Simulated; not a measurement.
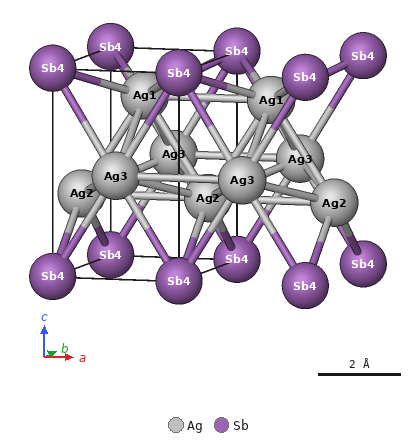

**Figure 1.** The structure (ball-and-stick view of the cell of the calculation, repeated 2 × 1 × 1, seen slightly off an axis; atoms are numbered from 1 in the order of the input).

## Two runs on Ag3Sb

System: Ag3Sb (Pmm2, 4 atoms in the cell).
Method of run 1: DFT, LDA, all-electron datasets made for the crystal, no spin polarisation.

The structure derives from a Materials Project entry. Text and figures count atoms from 1; the logs count them from 0 in places.

## Input file, run 1
```yaml
crystal:
  lattice:
    - [3.259365, 0.0, 0.0]
    - [0.0, 4.813736, 0.0]
    - [0.0, 0.0, 5.167705]
  atoms:
    - { symbol: Ag, position: [0.5, 0.5, 0.830887] }
    - { symbol: Ag, position: [0.0, 0.5, 0.349095] }
    - { symbol: Ag, position: [0.5, 0.0, 0.497296] }
    - { symbol: Sb, position: [0.0, 0.0, 0.002722] }
kpoints:
  mp_grid: { grid: [13, 9, 8] }
  band_path:
    path:
      - [0.0, 0.0, 0.0]
      - [0.5, 0.0, 0.0]
      - [0.5, 0.5, 0.0]
      - [0.0, 0.5, 0.0]
      - [0.0, 0.0, 0.0]
      - [0.0, 0.0, 0.5]
      - [0.5, 0.0, 0.5]
      - [0.5, 0.5, 0.5]
      - [0.0, 0.5, 0.5]
    npoints: 8
scf:
  occupations: { method: fermi_dirac, width: 0.03 }
  mixing: { preconditioner: none }
hamiltonian:
  xc: lda
  pseudopotentials: { kind: all_electron, datasets: crystal }
output:
  forces: true
  stress: true
  eigenvalues: true
  efg: { contact_densities: true }
```

Command:
```bash
dft run input.yaml --threads 1 --pin off --max-ram 4096MiB --backend cpu --events-out ev --progress --plain --runs-dir out
```

Hardware: 1 thread of Arm Neoverse V1, 24 GiB of memory available, shared host.

## Output, shortened to warnings, some set-up lines, iterations and results (run 1)
```
Basis set: ecut = 260 eV, 789 PW (Γ)
Symmetry: 4 space group operations
k-points: 175 of 936 (time reversal used)
Initial density: superposition of atomic densities (neutral atoms: chi_scale 0, normalization atom)
[...]
SCF iter   1: F=—  HF=-609792.444257 eV  |F-HF|=—  |Δ(HF+E_count)|=         —  Δρ=7.06e-2  dr2=4.66e0  ethr=1.47e-2  ⟨swp⟩=4.1  Hψ=22868  notcnv=0
SCF iter   2: F=—  HF=-609791.648478 eV  |F-HF|=—  |Δ(HF+E_count)|=   7.96e-1  Δρ=2.60e-2  dr2=9.82e-1  ethr=1.23e-2  ⟨swp⟩=3.4  Hψ=12468  notcnv=0  defer=11
SCF iter   3: F=—  HF=-609791.243441 eV  |F-HF|=—  |Δ(HF+E_count)|=   4.05e-1  Δρ=8.32e-3  dr2=1.05e-1  ethr=2.58e-3  ⟨swp⟩=3.5  Hψ=12276  notcnv=0  defer=7
SCF iter   4: F=—  HF=-609791.207815 eV  |F-HF|=—  |Δ(HF+E_count)|=   3.56e-2  Δρ=3.60e-3  dr2=2.08e-2  ethr=2.77e-4  ⟨swp⟩=3.4  Hψ=10942  notcnv=0  defer=8
SCF iter   5: F=—  HF=-609791.202607 eV  |F-HF|=—  |Δ(HF+E_count)|=   5.21e-3  Δρ=9.70e-4  dr2=1.03e-3  ethr=2.67e-6  ⟨swp⟩=2.0  Hψ=18823  notcnv=0
SCF iter   6: F=—  HF=-609791.201930 eV  |F-HF|=—  |Δ(HF+E_count)|=   6.77e-4  Δρ=6.42e-4  dr2=4.74e-4  ethr=2.67e-6  ⟨swp⟩=3.0  Hψ=10549  notcnv=0
SCF iter   7: F=—  HF=-609791.201765 eV  |F-HF|=—  |Δ(HF+E_count)|=   1.65e-4  Δρ=3.48e-4  dr2=1.20e-4  ethr=1.25e-6  ⟨swp⟩=3.0  Hψ=9190  notcnv=0
SCF iter   8: F=—  HF=-609791.201694 eV  |F-HF|=—  |Δ(HF+E_count)|=   7.09e-5  Δρ=7.74e-5  dr2=6.81e-6  ethr=3.14e-7  ⟨swp⟩=2.9  Hψ=7826  notcnv=0
SCF iter   9: F=—  HF=-609791.201691 eV  |F-HF|=—  |Δ(HF+E_count)|=   3.18e-6  Δρ=1.67e-5  dr2=2.02e-7  ethr=1.79e-8  ⟨swp⟩=3.0  Hψ=9392  notcnv=0
SCF iter  10: F=—  HF=-609791.201691 eV  |F-HF|=—  |Δ(HF+E_count)|=   1.05e-7  Δρ=1.58e-5  dr2=3.65e-7  ethr=5.32e-10  ⟨swp⟩=3.1  Hψ=10901  notcnv=0
SCF iter  11: F=—  HF=-609791.201691 eV  |F-HF|=—  |Δ(HF+E_count)|=   7.44e-8  Δρ=7.11e-6  dr2=8.07e-8  ethr=5.32e-10  ⟨swp⟩=3.0  Hψ=10694  notcnv=0
SCF iter  12: F=-609791.201699 eV  HF=-609791.201699 eV  |F-HF|=1.98e-8  |Δ(HF+E_count)|=   8.09e-6  Δρ=1.09e-5  dr2=1.79e-8  ethr=2.12e-10  ⟨swp⟩=3.0  Hψ=10633  notcnv=0
SCF 1 converged in 12 iterations: F = -609791.201700 eV  dr2 = 1.79e-8
  Residual-converged pass: ⟨swp⟩=2.1  Hψ=6486  notcnv=0  max |occ|·‖R‖ = 6.5e-6 eV (tolerance 6.7e-6 eV)  dr2=1.78e-8  dr2_onsite=5.47e-8  max |Δocc| = 1.7e-10
NSCF: frozen V_eff on 65 k-points
SCF converged after 12 iterations
Free energy (F): -609791.201700 eV
Harris-Foulkes:  -609791.201700 eV  (|F-HF|=1.98e-8)
Internal energy: -609791.198827 eV  (E = F + TS)
E sigma→0 (E₀):  -609791.200263 eV
Entropy (-TS):   -0.002873 eV (-0.718 meV/atom)
Past the cutoff: the bands carry plane waves up to 1.75 times it, of which those up to 1.5 times it add -0.000434 eV an atom, each by itself; the spheres take 0.000450 eV an atom off the energy for waves past 1.75 times it
By the cutoff:   a pressure is off by up to 0.009 GPa (1.2 times the spheres' own share and the shells' term, over an atom's volume, and 0.004 GPa: a bound that held against runs at twice the plane waves)
Past the cutoffs: a stress includes 0.0014 GPa for waves and charges beyond them, in addition to the slope of what the spheres take
In the spheres:  the bands' charges fall short by 1.2e-6 e at most (sound up to 1e-3), those of shells solved beside the bands by 7.1e-7 e (sound up to 5e-4)
Fermi energy:    16.271571 eV
--- Per-component energies (eV) ---
  E_band       = 447.836968
  E_kinetic    = 445.869589
  E_local      = -7028.702651  (includes V_loc(G=0)·N_el)
  E_nonlocal   = 844.396966
  E_hartree    = 3609.751240
  E_xc         = -255.344068
  E_vxc        = -270.952101  (∫ρ·V_xc dr)
  E_paw        = -617832.748353  (= ΣΔE_a)
  E_vpaw       = -21093.008721  (= ΣTr[D̂ρ^β])
  E_ewald      = -9905.150963
  E_smearing   = -0.002873  (= −TS)
  E_closure    = 20330.729413  (closes the sum)
  Σ components = -609791.201700   (vs F -609791.201700, Δ=0.00e0)
  The terms above E_closure are by the made datasets' own strengths, without shells solved beside the bands.
--- Forces (eV/Å), atoms counted from 1 ---
  atom   1  Ag     0.00000000     0.00000000    -0.13996583
  atom   2  Ag     0.00000000     0.00000000     0.09915275
  atom   3  Ag     0.00000000     0.00000000     0.01995146
  atom   4  Sb     0.00000000     0.00000000     0.02085399
  max |Σ_I F_I| component: 7.64e-6 eV/Å
--- Stress (GPa, compression-positive) ---
       -7.804151       0.000000       0.000000
        0.000000      -9.465508       0.000000
        0.000000       0.000000      -9.205423
  P = ⅓ Tr σ = -8.8250 GPa (-88.250 kbar)
  It holds what live shells' own plane waves past their cutoff add
--- PAW observables at the nuclei: V_zz in 10²¹ V/m², potentials from the cell's mean, atoms counted from 1 ---
  atom   1  Ag V_zz =    -1.958452   η = 0.0195   by run symmetry: allowed
[...]
```

The input of run 2 differs as follows (lines with − go, lines with + come):
```diff
-  mixing: { preconditioner: none }
```

Predict how the results change.

Both reach the same energy, so the change doesn't alter the result. The SCF takes 10 iterations against 12.

## Output, shortened to warnings, some set-up lines, iterations and results (run 2)
```
Basis set: ecut = 260 eV, 789 PW (Γ)
Symmetry: 4 space group operations
k-points: 175 of 936 (time reversal used)
Initial density: superposition of atomic densities (neutral atoms: chi_scale 0, normalization atom)
[...]
SCF iter   1: F=—  HF=-609792.444257 eV  |F-HF|=—  |Δ(HF+E_count)|=         —  Δρ=7.06e-2  dr2=4.66e0  ethr=1.47e-2  ⟨swp⟩=4.1  Hψ=22868  notcnv=0
SCF iter   2: F=—  HF=-609791.481269 eV  |F-HF|=—  |Δ(HF+E_count)|=   9.63e-1  Δρ=2.39e-2  dr2=5.91e-1  ethr=1.23e-2  ⟨swp⟩=3.0  Hψ=8740  notcnv=0  defer=3
SCF iter   3: F=—  HF=-609791.183650 eV  |F-HF|=—  |Δ(HF+E_count)|=   2.98e-1  Δρ=8.50e-3  dr2=7.89e-2  ethr=1.55e-3  ⟨swp⟩=2.7  Hψ=8546  notcnv=0  defer=47
SCF iter   4: F=—  HF=-609791.185828 eV  |F-HF|=—  |Δ(HF+E_count)|=   2.18e-3  Δρ=5.68e-3  dr2=1.89e-2  ethr=2.08e-4  ⟨swp⟩=3.6  Hψ=12907  notcnv=0  defer=21
SCF iter   5: F=—  HF=-609791.197939 eV  |F-HF|=—  |Δ(HF+E_count)|=   1.21e-2  Δρ=2.28e-3  dr2=3.47e-3  ethr=4.97e-5  ⟨swp⟩=2.5  Hψ=8438  notcnv=0  defer=9
SCF iter   6: F=—  HF=-609791.201810 eV  |F-HF|=—  |Δ(HF+E_count)|=   3.87e-3  Δρ=5.70e-4  dr2=2.35e-4  ethr=5.94e-7  ⟨swp⟩=2.0  Hψ=17660  notcnv=0  defer=2
SCF iter   7: F=—  HF=-609791.201757 eV  |F-HF|=—  |Δ(HF+E_count)|=   5.26e-5  Δρ=3.25e-4  dr2=1.08e-4  ethr=5.94e-7  ⟨swp⟩=3.0  Hψ=10726  notcnv=0  defer=1
SCF iter   8: F=—  HF=-609791.201709 eV  |F-HF|=—  |Δ(HF+E_count)|=   4.80e-5  Δρ=1.48e-4  dr2=2.38e-5  ethr=2.85e-7  ⟨swp⟩=2.2  Hψ=7591  notcnv=0  defer=1
SCF iter   9: F=—  HF=-609791.201700 eV  |F-HF|=—  |Δ(HF+E_count)|=   9.72e-6  Δρ=3.30e-5  dr2=1.09e-6  ethr=6.26e-8  ⟨swp⟩=3.0  Hψ=8570  notcnv=0  defer=1
SCF iter  10: F=-609791.201699 eV  HF=-609791.201699 eV  |F-HF|=2.51e-8  |Δ(HF+E_count)|=   6.02e-7  Δρ=3.87e-6  dr2=2.03e-8  ethr=2.87e-9  ⟨swp⟩=3.0  Hψ=10610  notcnv=0
SCF 1 converged in 10 iterations: F = -609791.201700 eV  dr2 = 2.03e-8
  Residual-converged pass: ⟨swp⟩=3.1  Hψ=9977  notcnv=0  max |occ|·‖R‖ = 6.7e-6 eV (tolerance 6.7e-6 eV)  dr2=2.08e-8  dr2_onsite=1.35e-8  max |Δocc| = 6.5e-10
NSCF: frozen V_eff on 65 k-points
SCF converged after 10 iterations
Free energy (F): -609791.201700 eV
Harris-Foulkes:  -609791.201700 eV  (|F-HF|=2.51e-8)
Internal energy: -609791.198827 eV  (E = F + TS)
E sigma→0 (E₀):  -609791.200263 eV
Entropy (-TS):   -0.002873 eV (-0.718 meV/atom)
Past the cutoff: the bands carry plane waves up to 1.75 times it, of which those up to 1.5 times it add -0.000434 eV an atom, each by itself; the spheres take 0.000450 eV an atom off the energy for waves past 1.75 times it
By the cutoff:   a pressure is off by up to 0.009 GPa (1.2 times the spheres' own share and the shells' term, over an atom's volume, and 0.004 GPa: a bound that held against runs at twice the plane waves)
Past the cutoffs: a stress includes 0.0014 GPa for waves and charges beyond them, in addition to the slope of what the spheres take
In the spheres:  the bands' charges fall short by 1.2e-6 e at most (sound up to 1e-3), those of shells solved beside the bands by 7.1e-7 e (sound up to 5e-4)
Fermi energy:    16.271575 eV
--- Per-component energies (eV) ---
  E_band       = 447.836266
  E_kinetic    = 445.869129
  E_local      = -7028.704623  (includes V_loc(G=0)·N_el)
  E_nonlocal   = 844.397232
  E_hartree    = 3609.753212
  E_xc         = -255.343726
  E_vxc        = -270.951694  (∫ρ·V_xc dr)
  E_paw        = -617832.750784  (= ΣΔE_a)
  E_vpaw       = -21093.010422  (= ΣTr[D̂ρ^β])
  E_ewald      = -9905.150963
  E_smearing   = -0.002873  (= −TS)
  E_closure    = 20330.731696  (closes the sum)
  Σ components = -609791.201700   (vs F -609791.201700, Δ=0.00e0)
  The terms above E_closure are by the made datasets' own strengths, without shells solved beside the bands.
--- Forces (eV/Å), atoms counted from 1 ---
  atom   1  Ag     0.00000000     0.00000000    -0.14000203
  atom   2  Ag     0.00000000     0.00000000     0.09919288
  atom   3  Ag     0.00000000     0.00000000     0.01998216
  atom   4  Sb     0.00000000     0.00000000     0.02084072
  max |Σ_I F_I| component: 1.37e-5 eV/Å
--- Stress (GPa, compression-positive) ---
       -7.804075       0.000000       0.000000
        0.000000      -9.465460       0.000000
        0.000000       0.000000      -9.205286
  P = ⅓ Tr σ = -8.8249 GPa (-88.249 kbar)
  It holds what live shells' own plane waves past their cutoff add
--- PAW observables at the nuclei: V_zz in 10²¹ V/m², potentials from the cell's mean, atoms counted from 1 ---
  atom   1  Ag V_zz =    -1.958053   η = 0.0197   by run symmetry: allowed
[...]
```

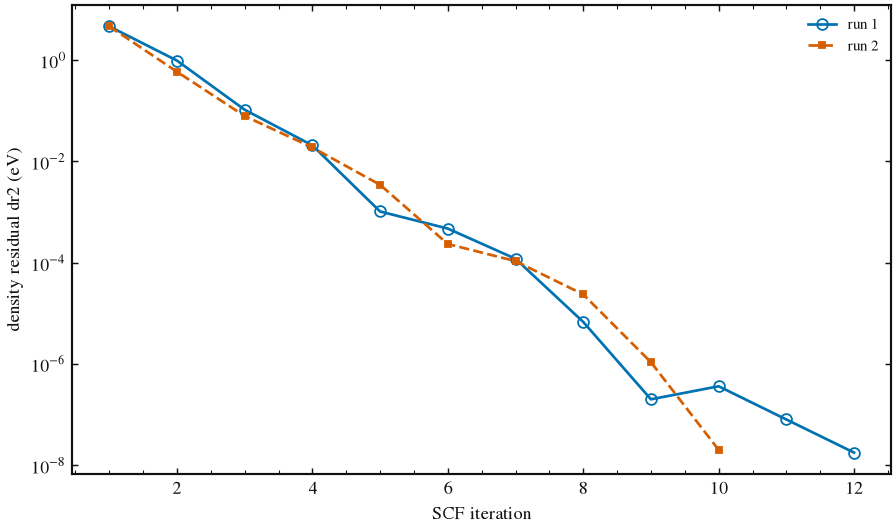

**Figure 2.** Convergence of the two runs: density residual dr2 against the SCF iteration. Run 1 takes 12 iterations in all, and run 2 takes 10.

## The two runs side by side

| quantity | run 1 | run 2 |
| --- | --- | --- |
| outcome | converged | converged |
| free energy per atom (eV) | −152447.8004 | −152447.8004 |
| energy per atom, smearing taken to zero (eV) | −152447.8001 | −152447.8001 |
| pressure (GPa) | −8.83 | −8.82 |
| largest force (eV/Å) | 0.140 | 0.140 |
| SCF iterations | 12 | 10 |
| irreducible k-points | 175 | 175 |
| plane waves at Γ | 789 | 789 |
| wall time (shared host) | 2.3 min | 2.1 min |

For both runs: Warnings: the field gradients leave out spin–orbit coupling. The cell is under a tension of 8.8 GPa at this level, so it is not at its equilibrium volume.
